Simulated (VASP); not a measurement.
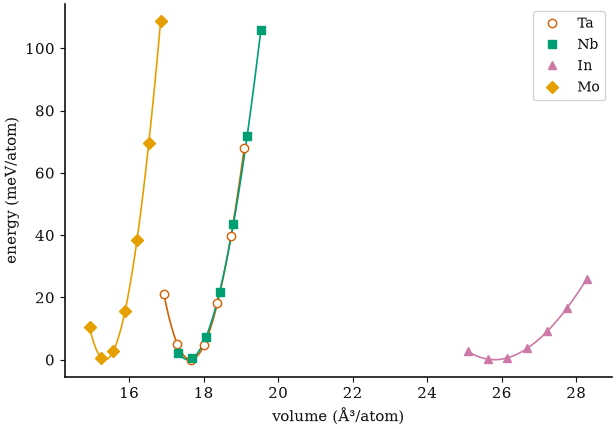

Computed with VASP 6.6.1: plane-wave DFT, no spin polarisation; energies at scaled volumes of the given cell, shape and fractions fixed, counted from the fit's minimum, third-order Birch-Murnaghan fit. Level: PBEsol.

- occupations: Fermi–Dirac
- smearing width: 0.05 eV
- potentials: VASP PAW PBE potentials, recommended
- wave cutoff: 520 eV

Figure. Energy against volume, with one curve for each element, for In, Mo, Nb and Ta (all in space group Im-3m (No. 229)).

Settings that differ: Ta: k mesh 11×11×11; Nb: k mesh 11×11×11; In: k mesh 10×10×10; Mo: k mesh 12×12×12.

The fitted equilibrium volumes, smallest first, are Mo 15.353, Nb 17.579, Ta 17.651, In 25.806 Å³/atom. The fitted bulk moduli, smallest first, are In 41.7, Nb 182.2, Ta 213.9, Mo 283.5 GPa.

Wall time of the runs: PBEsol single point (4 runs), 3.9 to 8.6 s each; PBEsol equation of state (28 runs), 3.8 s to 1.7 min each. They ran on one MPI rank of various AMD EPYC and Intel Xeon processors. This isn't a like-for-like benchmark. The hosts were shared with other jobs.
